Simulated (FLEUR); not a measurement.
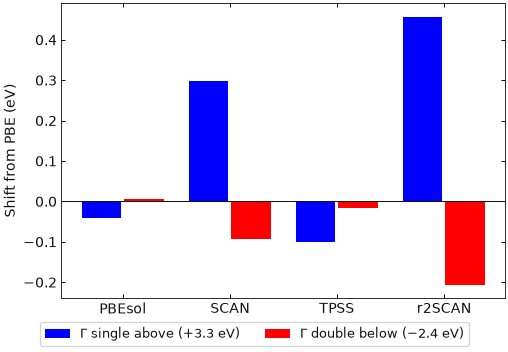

Levels near the Fermi level of Ge, space group I4_1/amd, 2 atoms in the primitive cell (a = 5.149 Å, c = 2.795 Å (tetragonal axes)), a metal, by five methods on one cell, as shifts from PBE. Each level is counted from the Fermi level of its run and named by k point, degeneracy (spin aside) and side; the legend gives its PBE energy.

**Which method departs most from PBE, and how?**

r2SCAN: it moves Γ single above by +0.46 eV and Γ double below by −0.21 eV.

| method | Γ single above (eV) | Γ double below (eV) |
| --- | --- | --- |
| PBE | 3.25 | −2.37 |
| PBEsol | 3.21 | −2.36 |
| SCAN | 3.55 | −2.46 |
| TPSS | 3.15 | −2.38 |
| r2SCAN | 3.71 | −2.57 |

Settings. PBE: all-electron, 11×11×11 k mesh, Fermi-Dirac smearing of 0.05 eV (FLEUR MaX-R8.1 (later development tree)). PBEsol: all-electron, 11×11×11 k mesh, Fermi-Dirac smearing of 0.05 eV (FLEUR). SCAN: all-electron, 11×11×11 k mesh, Fermi-Dirac smearing of 0.05 eV (FLEUR). TPSS: all-electron, 11×11×11 k mesh, Fermi-Dirac smearing of 0.05 eV (FLEUR MaX-R8.1 (later development tree)). r2SCAN: all-electron, 11×11×11 k mesh, Fermi-Dirac smearing of 0.05 eV (FLEUR). No run carries moments or holds spin-orbit coupling.

This isn't the form of Ge at room conditions, which is diamond. SCAN, TPSS and r2SCAN: the meta-GGA is that of a development version, with a GGA for the radial functions and cores and without core tails. The Fermi levels are those of this mesh and smearing.

Wall-clock times with 2 atoms in the input: PBEsol band structure, 70 s; r2SCAN band structure, 1.9 min; TPSS band structure, 2 min; SCAN band structure, 2.3 min; PBE single point, 2.6 min. They ran on one thread of Arm Neoverse V1. Launch command of the longest: `inpgen -f crystal.txt -profile fastHighL; fleur_MPI`. The times give a sense of scale, and aren't a controlled comparison. The hosts were shared with other jobs.
